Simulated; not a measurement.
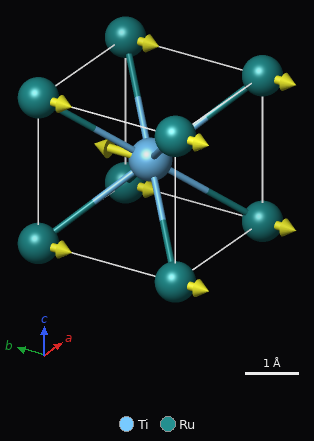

One vibrational mode of crystalline TiRu at the zone centre. Displacements are drawn as yellow arrows; their common scale and sign are arbitrary. Style: ball-and-stick. Shown: the cell of the calculation, from a free direction.

Theory: DFT PBE, scalar-relativistic, plane waves, PAW.

Input
```yaml
crystal:
  lattice:
    - [3.0817087699, 0.0, 0.0]
    - [0.0, 3.0817087699, 0.0]
    - [0.0, 0.0, 3.0817087699]
  atoms:
    - { symbol: Ti, position: [0.5, 0.5, 0.5] }
    - { symbol: Ru, position: [0.0, 0.0, 0.0] }
basis:
  ecutwfc: 420
kpoints:
  mp_grid: { grid: [20, 20, 20] }
hamiltonian:
  xc: pbe
scf:
  occupations: { method: fermi_dirac, width: 0.15 }
output:
  eigenvalues: true
phonons:
  method: dfpt
  eigenvectors: true
```

Command:
```bash
dft run input.yaml --threads 1 --pin off --max-ram 2560MiB --backend cpu --events-out ev --progress --plain --runs-dir out
```

The frequencies depend somewhat on the k-mesh and the smearing.

Question: What mode is this, and where does it lie in the spectrum?

Answer: This is the T₁u mode (triply degenerate; one member of the set is drawn) at 26.7 meV, the only optical level, infrared-active by symmetry. The Ti sublattice moves against the Ru sublattice, along b; the kinetic energy is shared as Ti 68 %, Ru 32 %. The crystal is a metal, so free carriers screen the infrared response.

Time and hardware: the PBE phonon run behind this needed 3 min (wall time) on one thread of AMD EPYC (Zen 3), with a peak memory of 1.5 GiB. The host was shared with other jobs. The program was a development build.
